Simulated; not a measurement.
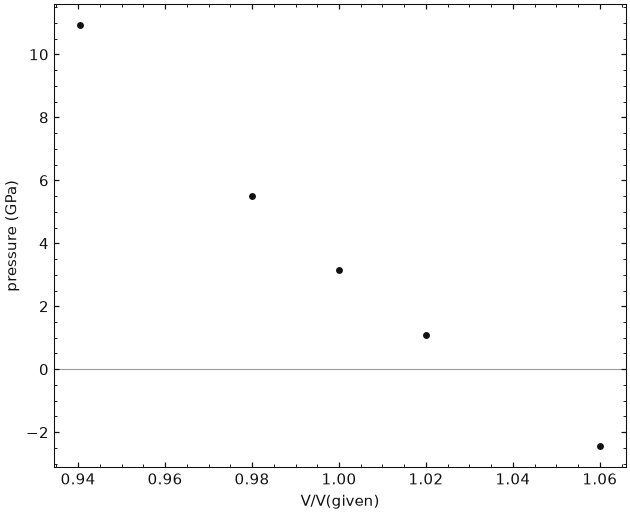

Figure. Pressure against V/V(given) for LuAu, space group Pm-3m (No. 221).

V(given) is 21.38 Å³/atom.

The pressure falls from 10.9 GPa at V/V(given) 0.941 to −2.5 GPa at 1.060, and changes sign near 1.032. The volume at zero pressure from a fit of the pressures is 22 Å³/atom. The bulk modulus from that fit is 95.5 GPa.

Computed with an electronic-structure code: periodic Kohn-Sham DFT of a crystal at fixed atoms, scaled to the stated factor times the given cell; pressure positive in compression. Level: PBE, no spin-orbit coupling.

| setting | value |
| --- | --- |
| method | frozen-core PAW |
| relativity | scalar |
| k mesh | 12×12×12 |
| occupations | Fermi–Dirac |
| smearing width | 0.05 eV |
| wave cutoff | 420 eV |
| PAW set | soft_2 |

Cell as given: a = 3.497 Å, b = 3.497 Å, c = 3.497 Å, α = 90.00°, β = 90.00°, γ = 90.00°; 2 atoms.

Caveats: no spin-orbit coupling on heavy atoms.

Time and hardware: 5 timed runs behind this (inputs of 2 atoms) took 7 to 15 s of wall time each (median 7.3 s), on one thread (processor not recorded). The program was a development build.
